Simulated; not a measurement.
Geometry relaxation, with input and output: B19N18 (charge +3) (part 3 of 3)

Continued. System: B19N18 (defect cell, 37 atoms in the cell, total charge +3). Method: DFT PBE, scalar-relativistic, plane waves, PAW, no spin polarisation; cutoff 420 eV, 2×2×2 k-mesh, Gaussian smearing of 0.01 eV. The structure derives from a Materials Project entry. It belongs to a series of runs on one base structure; here: B interstitial, charge +3, atoms relaxed at the host's cell.

**Trajectory as extended XYZ (Å, eV, eV/Å), 5 of the 18 frames kept, from step=1 to step=18**
```
37
Lattice="3.7683 -6.5268 0.0000 -7.5365 0.0000 0.0000 0.0000 0.0000 -8.3432" Properties=species:S:1:pos:R:3:forces:R:3 step=1 energy=-9924.22544
B    -2.5470   -2.8959   -6.0420   -0.1280  -0.0823  -0.0315
B    -3.8028   -0.7210   -6.0363    0.2118  -0.0093  -0.0061
B    -1.2914   -5.0709   -6.0367    0.1569   0.2856  -0.0356
B    -0.0356   -2.8960   -6.0376   -0.0638  -0.1519  -0.0274
B    -1.2768   -0.7248   -6.0269   -0.7483  -0.1370  -0.0039
B     1.2212   -5.0715   -6.0619   -0.0046  -0.0232   0.1251
B    -5.0588   -2.8960   -6.0363    0.2450  -0.2224   0.0087
B    -6.3101   -0.7329   -6.0561    0.0878   0.6275  -0.1075
B    -3.8141   -5.1145   -6.0428    0.5669   2.0244   0.1806
B    -1.2845   -3.6027   -2.3287   -0.2069   0.2266  -0.0402
B    -2.5337   -1.4389   -2.3289   -0.1653  -0.2463  -0.1208
B    -0.0147   -5.7783   -2.2752    0.5653   0.1694   0.0189
B     1.2345   -3.6144   -2.2746   -0.0636  -0.3610   0.0138
B    -0.1048   -1.4645   -2.2164   -0.1581  -0.5940  -0.4393
B     2.5237   -5.7661   -2.2857   -2.0813  -0.4473  -0.0058
B    -3.7829   -3.6026   -2.3291    0.2584   0.1653  -0.0800
B    -4.9767   -1.4709   -2.2427    0.0051  -0.1905   0.0692
B    -2.5046   -5.7105   -2.2469   -1.4398   0.4296  -0.0406
N    -2.5337   -2.8814   -2.3474   -0.0005  -0.0272   0.0379
N    -3.7865   -0.7058   -2.2957   -0.2956   0.0259   0.0415
N    -1.2760   -5.0541   -2.2953    0.4957  -0.0299  -0.0038
N    -0.0233   -2.8843   -2.2940   -0.0468   0.2703   0.1700
N    -1.2890   -0.7078   -2.3127    0.4598   0.5087   0.2258
N     1.2345   -5.0570   -2.2705    0.5774  -0.0860  -0.0520
N    -5.0441   -2.8842   -2.2950   -0.0664   0.1821   0.0299
N    -6.3281   -0.7026   -1.9510    0.8528  -0.0482   0.3030
N    -3.7867   -5.0540   -2.3081    1.2706   0.0640   0.0694
N    -1.2911   -3.6211   -6.0396    0.0754   0.0355   0.0242
N    -2.5471   -1.4456   -6.0389    0.2776   0.0429   0.0442
N    -0.0353   -5.7970   -6.0507   -0.0244  -0.0305   0.0150
N     1.2211   -3.6210   -6.0511   -0.0022  -0.0121  -0.0053
N    -0.0279   -1.4461   -6.0158   -0.2689  -0.3019  -0.1038
N     2.4767   -5.8035   -6.0241   -0.3225  -0.3320  -0.1852
N    -3.8032   -3.6211   -6.0385   -0.1182  -0.8250  -0.0459
N    -5.0569   -1.4470   -6.0124    0.2840  -0.2030  -0.1446
N    -2.5408   -5.7900   -6.0150   -0.2248  -0.6939  -0.2057
B     1.2281   -0.7068   -0.5085    0.0393  -0.0031   0.3068
37
Lattice="3.7683 -6.5268 0.0000 -7.5365 0.0000 0.0000 0.0000 0.0000 -8.3432" Properties=species:S:1:pos:R:3:forces:R:3 step=5 energy=-9925.54185
B    -2.5422   -2.9040   -6.3844   -0.0393   0.0052  -0.0961
B    -3.7689   -0.7183   -6.4552    0.0710   0.3222   0.0065
B    -1.2631   -5.0589   -6.4573    0.3398  -0.1485   0.0031
B    -0.0372   -2.9364   -6.4546    0.2577  -0.2449   0.0056
B    -1.3170   -0.7179   -6.4565   -0.0517   0.2782   0.0034
B     1.2267   -5.0814   -6.3580   -0.0138   0.0225  -0.1037
B    -5.0502   -2.9352   -6.4552   -0.2359  -0.2504   0.0010
B    -6.3127   -0.7303   -6.6354   -0.0247  -0.0782   4.5846
B    -3.8229   -5.0565   -6.4603   -0.3414  -0.1721   0.0089
B    -1.2891   -3.5970   -2.0130    0.0550   0.0167   0.0514
B    -2.5337   -1.4348   -2.0133    0.0119   0.0503   0.0519
B    -0.0154   -5.7703   -1.9336    0.0350  -0.0266   0.0296
B     1.2323   -3.6095   -1.9340    0.0114   0.0192   0.0330
B    -0.1080   -1.4750   -1.7712    0.0435   0.0213  -0.0658
B     2.4777   -5.7712   -1.9332    0.1051   0.0059   0.0367
B    -3.7828   -3.5954   -2.0119   -0.0583  -0.0246   0.0567
B    -4.9606   -1.4738   -1.7766   -0.0275   0.0193   0.0071
B    -2.5369   -5.6762   -1.7736    0.0046  -0.0860   0.0148
N    -2.5356   -2.8749   -2.0569    0.0120  -0.0304   0.0242
N    -3.7896   -0.6983   -1.9196   -0.0513  -0.0090   0.0461
N    -1.2793   -5.0528   -1.9181   -0.0383   0.0324   0.0392
N    -0.0234   -2.8756   -1.9209    0.0162   0.0055   0.0776
N    -1.2762   -0.6990   -1.9198   -0.0755   0.0043   0.0658
N     1.2326   -5.0492   -1.9724   -0.0500  -0.0468   0.0349
N    -5.0484   -2.8751   -1.9181    0.0012   0.0276   0.0369
N    -6.3018   -0.6995   -1.2802   -0.0139  -0.0170   0.0682
N    -3.7936   -5.0515   -1.9170    0.0157   0.0017   0.0404
N    -1.2834   -3.6329   -6.3875   -0.3378   0.2208  -0.1302
N    -2.5429   -1.4489   -6.3870    0.0022  -0.3950  -0.1295
N    -0.0299   -5.8048   -6.3991   -0.1886  -0.1066  -0.1442
N     1.2252   -3.6312   -6.3983   -0.0038   0.2126  -0.1410
N    -0.0490   -1.4657   -6.5764    0.6566   0.4129  -0.5804
N     2.4828   -5.8056   -6.4034    0.1360  -0.0400  -0.1286
N    -3.8036   -3.6306   -6.3881    0.3733   0.1957  -0.1347
N    -5.0379   -1.4644   -6.5773   -0.6666   0.4241  -0.6015
N    -2.5440   -5.7862   -6.5838    0.0424  -0.7124  -0.6138
B     1.2333   -0.7150    0.1321    0.0275   0.0902  -2.4576
37
Lattice="3.7683 -6.5268 0.0000 -7.5365 0.0000 0.0000 0.0000 0.0000 -8.3432" Properties=species:S:1:pos:R:3:forces:R:3 step=9 energy=-9927.09158
B    -2.5979   -2.9392   -6.7176    0.0420   0.0507   0.1072
B    -3.8110   -0.7258   -6.7280    0.1111   0.2439   0.1958
B    -1.2863   -5.0951   -6.7490    0.3295  -0.0297   0.2512
B    -0.0905   -2.9656   -6.6536    0.3009  -0.1111   0.1535
B    -1.3696   -0.7476   -6.6482   -0.0251   0.2901   0.1641
B     1.1921   -5.0933   -6.6809    0.0069  -0.0928   0.0938
B    -5.1062   -2.9594   -6.7787   -0.2429  -0.1074   0.1711
B    -6.3848   -0.7922   -6.3313   -0.5664  -0.3994   0.7817
B    -3.8780   -5.1024   -6.7961   -0.2388  -0.0633   0.2542
B    -1.2428   -3.5716   -1.7699   -0.0482   0.0433  -0.0754
B    -2.4920   -1.4104   -1.7665    0.0376  -0.0378  -0.0684
B     0.0242   -5.7503   -1.7215    0.0834   0.0068  -0.0061
B     1.2751   -3.5839   -1.7076   -0.0480  -0.1103  -0.0020
B    -0.0357   -1.4360   -1.5332   -0.5107  -0.2175  -0.1475
B     2.5264   -5.7505   -1.7127   -0.1288  -0.0351  -0.0064
B    -3.7437   -3.5736   -1.7722    0.0940   0.0426  -0.0748
B    -4.9502   -1.4386   -1.5608    0.4927  -0.1541  -0.1257
B    -2.4954   -5.6874   -1.5797    0.0651   0.4662  -0.1657
N    -2.4935   -2.8529   -1.7995    0.0060   0.0128   0.0669
N    -3.7545   -0.6789   -1.6951   -0.0885   0.0021   0.0555
N    -1.2409   -5.0310   -1.7048   -0.0350  -0.0828   0.0596
N     0.0216   -2.8462   -1.6771    0.0707  -0.0196   0.0595
N    -1.2292   -0.6788   -1.6794    0.0389   0.0441   0.0732
N     1.2749   -5.0289   -1.7445    0.0008   0.0164   0.0028
N    -5.0069   -2.8496   -1.6848   -0.0524   0.0200   0.0157
N    -6.2523   -0.6729   -1.0814   -0.0109   0.1906  -0.3728
N    -3.7468   -5.0313   -1.6978    0.0151  -0.0602   0.0361
N    -1.3423   -3.6713   -6.6906   -0.1208   0.0970  -0.1107
N    -2.6017   -1.4842   -6.6796   -0.0210  -0.1698  -0.0980
N    -0.0588   -5.8225   -6.6843   -0.1553  -0.0226  -0.1431
N     1.1777   -3.6467   -6.6917    0.0486   0.0156  -0.0999
N    -0.0809   -1.4801   -6.5802    0.2797   0.0352   0.1673
N     2.4361   -5.8356   -6.6903    0.1419   0.0598  -0.1349
N    -3.8509   -3.6656   -6.7689    0.0325   0.0623  -0.1654
N    -5.1458   -1.4300   -6.8089   -0.2115  -0.4582  -0.5776
N    -2.5684   -5.9128   -6.8591   -0.5678   0.1947  -0.7277
B     1.3601   -0.5608    0.3561    0.8743   0.2776   0.3875
37
Lattice="3.7683 -6.5268 0.0000 -7.5365 0.0000 0.0000 0.0000 0.0000 -8.3432" Properties=species:S:1:pos:R:3:forces:R:3 step=14 energy=-9927.73951
B    -2.9187   -3.1088   -6.6506    0.0013   0.0164   0.0443
B    -4.1099   -0.8916   -6.6321   -0.1076   0.0232   0.0179
B    -1.5957   -5.2490   -6.6335   -0.0403  -0.1127   0.0292
B    -0.4046   -3.1199   -6.4308    0.1113  -0.2060  -0.0261
B    -1.6721   -0.9248   -6.4326   -0.1368   0.1973  -0.0116
B     0.8961   -5.2565   -6.5797    0.0300   0.0153   0.0016
B    -5.4307   -3.1330   -6.8644    0.0144   0.1328   0.0303
B    -6.7627   -0.9698   -6.4249    0.1390  -0.0596   0.0625
B    -4.1965   -5.2725   -6.8650    0.1205  -0.0233   0.0313
B    -0.9387   -3.4085   -1.8048   -0.0040  -0.0030  -0.0106
B    -2.1877   -1.2453   -1.8073    0.0002   0.0010  -0.0036
B     0.3306   -5.5847   -1.7697   -0.0159  -0.0157   0.0023
B     1.5813   -3.4205   -1.7681   -0.0307  -0.0620  -0.0110
B     0.2564   -1.2768   -1.5916   -0.1120  -0.0376  -0.0498
B     2.8305   -5.5839   -1.7691   -0.0758   0.0007  -0.0088
B    -3.4392   -3.4101   -1.8358    0.0906   0.0498  -0.0296
B    -4.6388   -1.2772   -1.6381    0.2492   0.0970  -0.0931
B    -2.1917   -5.5148   -1.6335    0.1953   0.1447  -0.1129
N    -2.1872   -2.6873   -1.8309   -0.0399  -0.0199  -0.0150
N    -3.4446   -0.5117   -1.7535   -0.1199  -0.0912   0.0412
N    -0.9319   -4.8638   -1.7505   -0.1362  -0.0535   0.0508
N     0.3277   -2.6852   -1.7093   -0.0563   0.0125  -0.0329
N    -0.9280   -0.5101   -1.7117    0.0053  -0.0765  -0.0269
N     1.5803   -4.8634   -1.7998    0.0364   0.0268   0.0244
N    -4.7032   -2.6854   -1.7698    0.0587  -0.0249   0.0277
N    -5.9365   -0.5019   -1.1660    0.0670   0.0472  -0.4003
N    -3.4438   -4.8671   -1.7693    0.0285   0.0617   0.0432
N    -1.6652   -3.8404   -6.5308   -0.0481   0.0995  -0.0398
N    -2.9255   -1.6567   -6.5325    0.0550  -0.1112  -0.0293
N    -0.3713   -5.9888   -6.5613   -0.0720  -0.0256  -0.0449
N     0.8674   -3.8069   -6.6269   -0.0800   0.0765   0.0190
N    -0.4248   -1.6674   -6.2520    0.2662   0.1513  -0.1883
N     2.1368   -6.0065   -6.6271    0.0166  -0.1075   0.0119
N    -4.1660   -3.8288   -6.8753   -0.0123  -0.0082   0.0116
N    -5.4760   -1.5718   -6.9754   -0.0307  -0.2731  -0.0032
N    -2.8690   -6.0922   -6.9736   -0.1591   0.1762  -0.0617
B     1.5844   -0.5199    0.2781   -0.2081  -0.0183   0.7503
37
Lattice="3.7683 -6.5268 0.0000 -7.5365 0.0000 0.0000 0.0000 0.0000 -8.3432" Properties=species:S:1:pos:R:3:forces:R:3 step=18 energy=-9927.76606
B    -2.9578   -3.1317   -6.6439    0.0002   0.0007  -0.0004
B    -4.1526   -0.9194   -6.6262   -0.0007   0.0000   0.0007
B    -1.6392   -5.2726   -6.6261   -0.0001  -0.0015   0.0006
B    -0.4416   -3.1470   -6.4516    0.0004   0.0009  -0.0001
B    -1.7128   -0.9450   -6.4517    0.0005  -0.0001   0.0001
B     0.8551   -5.2816   -6.5864   -0.0008  -0.0003  -0.0012
B    -5.4696   -3.1553   -6.8519    0.0004   0.0004   0.0000
B    -6.7949   -0.9959   -6.4199   -0.0004  -0.0005   0.0012
B    -4.2340   -5.2952   -6.8518   -0.0002   0.0003  -0.0005
B    -0.8986   -3.3856   -1.8178   -0.0002   0.0001   0.0002
B    -2.1483   -1.2210   -1.8178    0.0001   0.0001   0.0001
B     0.3709   -5.5609   -1.7620   -0.0001  -0.0002   0.0006
B     1.6232   -3.3965   -1.7684    0.0005   0.0000   0.0000
B     0.2948   -1.2535   -1.6115    0.0011   0.0002   0.0006
B     2.8714   -5.5585   -1.7685    0.0001   0.0004  -0.0002
B    -3.3957   -3.3843   -1.8327   -0.0007  -0.0005   0.0004
B    -4.5943   -1.2509   -1.6249   -0.0007  -0.0003   0.0004
B    -2.1475   -5.4890   -1.6249   -0.0004  -0.0004   0.0009
N    -2.1459   -2.6627   -1.8448    0.0005   0.0000   0.0002
N    -3.4046   -0.4879   -1.7445    0.0001   0.0004  -0.0006
N    -0.8918   -4.8402   -1.7444    0.0006   0.0001  -0.0008
N     0.3672   -2.6615   -1.7315    0.0007   0.0002  -0.0002
N    -0.8883   -0.4869   -1.7316    0.0005   0.0003   0.0002
N     1.6217   -4.8387   -1.7923   -0.0003   0.0002  -0.0002
N    -4.6595   -2.6610   -1.7575    0.0000  -0.0001   0.0000
N    -5.9002   -0.4790   -1.1569    0.0004  -0.0003  -0.0009
N    -3.4012   -4.8404   -1.7575    0.0000   0.0004   0.0001
N    -1.7045   -3.8620   -6.5380   -0.0003   0.0006   0.0002
N    -2.9636   -1.6812   -6.5382    0.0003  -0.0010   0.0003
N    -0.4151   -6.0150   -6.5674   -0.0006   0.0001  -0.0002
N     0.8269   -3.8327   -6.6318   -0.0002  -0.0003  -0.0008
N    -0.4592   -1.6892   -6.2951   -0.0009  -0.0006  -0.0002
N     2.0957   -6.0305   -6.6318    0.0002   0.0005  -0.0004
N    -4.2062   -3.8525   -6.8535   -0.0003  -0.0008   0.0001
N    -5.5129   -1.6023   -6.9592    0.0001   0.0003   0.0001
N    -2.9108   -6.1092   -6.9590    0.0000   0.0007  -0.0005
B     1.5553   -0.5260    0.3038    0.0003   0.0000   0.0004
```

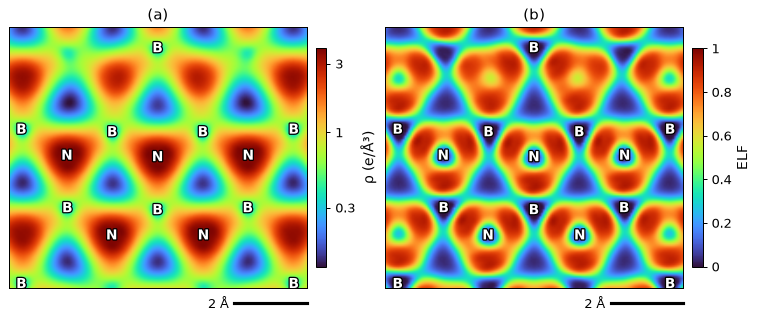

Figure 1. (a) valence electron density; (b) ELF on the (001) plane of the calculation cell. Atoms in the plane: B and N. B–N (1.41 Å): ρ at the midpoint is about 1.9 e/Å³; the ELF peaks at about 0.95 between the atoms, which marks a polar covalent bond. B–N (1.43 Å): ρ at the midpoint is about 1.9 e/Å³; the ELF peaks at about 0.95 between the atoms, which marks a shared but strongly polarised pair. Away from the nuclei the density in this plane falls to 0.12 e/Å³ at its lowest. Core electrons are frozen (PAW), so the fields are smoothed inside the atomic spheres.

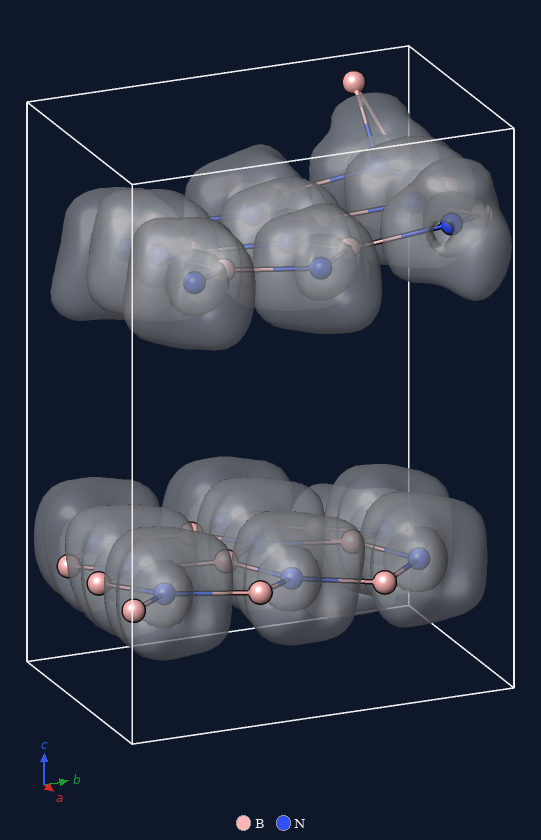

Figure 2. Isosurface of the electron localisation function at 0.7 (grey), seen slightly off an axis. Core shells and regions of very low density are left out. Sticks mark near contacts. The outline is the calculation cell. Along the contacts the grid gives the following. B–B (1.87 Å): the ELF is about 0.40 at the midpoint.

Time and hardware: a run of the PBE relaxation behind this (37 atoms in its input) needed 1.7 min of wall time on 4 threads of Intel Xeon 6975P-C (Granite Rapids), with a peak memory of 1.4 GiB. The command was `dft run input.yaml --threads 4 --pin off --max-ram 10240MiB --backend cpu --events-out ev --progress --plain --runs-dir out`. The machine was shared, and the program was a development build.
